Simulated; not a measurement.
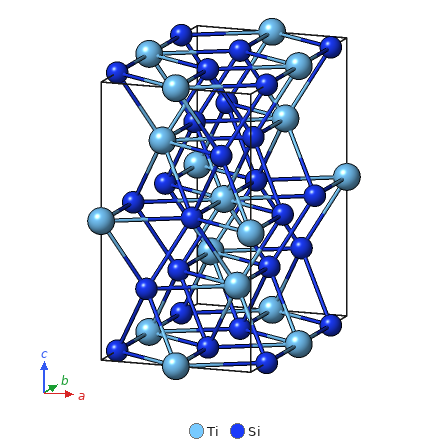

System: TiSi₂, space group Fddd (No. 70). The picture shows the conventional cell.

Starting cell:
```yaml
crystal:
  lattice:
    - [0.00000, 4.11800, 4.26150]
    - [2.38650, 0.00000, 4.26150]
    - [2.38650, 4.11800, 0.00000]
  atoms:
    - { symbol: Ti, position: [0.75000, 0.75000, 0.75000] }
    - { symbol: Ti, position: [0.50000, 0.50000, 0.50000] }
    - { symbol: Si, position: [0.08300, 0.41700, 0.08300] }
    - { symbol: Si, position: [0.41700, 0.08300, 0.41700] }
    - { symbol: Si, position: [0.16700, 0.83300, 0.16700] }
    - { symbol: Si, position: [0.83300, 0.16700, 0.83300] }
```

Input of one of the runs behind the figure:
```
crystal:
  lattice:
    - [0.0, 4.1316811636, 4.2756579113]
    - [2.3944286297, 0.0, 4.2756579113]
    - [2.3944286297, 4.1316811636, 0.0]
  atoms:
    - { symbol: Ti, position: [0.75, 0.75, 0.75] }
    - { symbol: Ti, position: [0.5, 0.5, 0.5] }
    - { symbol: Si, position: [0.083, 0.417, 0.083] }
    - { symbol: Si, position: [0.417, 0.083, 0.417] }
    - { symbol: Si, position: [0.167, 0.833, 0.167] }
    - { symbol: Si, position: [0.833, 0.167, 0.833] }
kpoints:
  mp_grid: { grid: [8, 8, 8] }
scf:
  occupations: { method: fermi_dirac, width: 0.08 }
hamiltonian:
  xc: pbe
  pseudopotentials: { kind: all_electron, datasets: crystal }
output:
  forces: true
  stress: true
  eigenvalues: true
  efg: { contact_densities: true }
```

Command:
```bash
dft run input.yaml --threads 2 --pin off --max-ram 6144MiB --backend cpu --events-out ev --progress --plain --runs-dir out
```

Method: periodic Kohn-Sham DFT of a crystal at fixed atoms, scaled to the stated factor times the given cell; pressure positive in compression. Level: PBE.

```csv
setting,value
method,all-electron PAW
relativity,scalar
k mesh,8×8×8
occupations,Fermi–Dirac
smearing width,0.08 eV
nucleus,Gaussian
```

V(given) is 13.96 Å³/atom.

What does the calculation give for the pressure and largest field gradient Vzz against V/V(given)? The V/V(given) takes the values 0.94, 0.98, 1.01, 1.04.

The pressure falls from 13.1 GPa at V/V(given) 0.94 to −3.2 GPa at 1.04, and changes sign near 1.02. The largest field gradient Vzz rises from −3.433 1e21 V/m² at V/V(given) 0.94 to −3.389 1e21 V/m² at 1.04.

```tsv
V/V(given)	pressure (GPa)	largest field gradient Vzz (1e21 V/m²)
0.94	13.1	-3.433
0.98	5.5	-3.415
1.01	0.8	-3.401
1.04	-3.2	-3.389
```

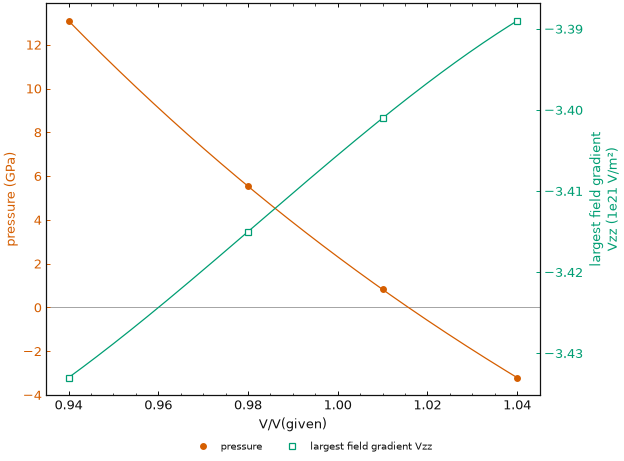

Note: no gap: field gradients move with the k mesh; the atomic fractions, and in a volume scan the shape, are frozen while scaling, which makes layered, chain and framework solids too stiff.

Time and hardware: 4 timed runs behind this (inputs of 6 atoms) needed 8.9 to 12 s of wall time each, on 2 threads of Intel Xeon 6975P-C (Granite Rapids). The hosts were shared, and the program was a development build.
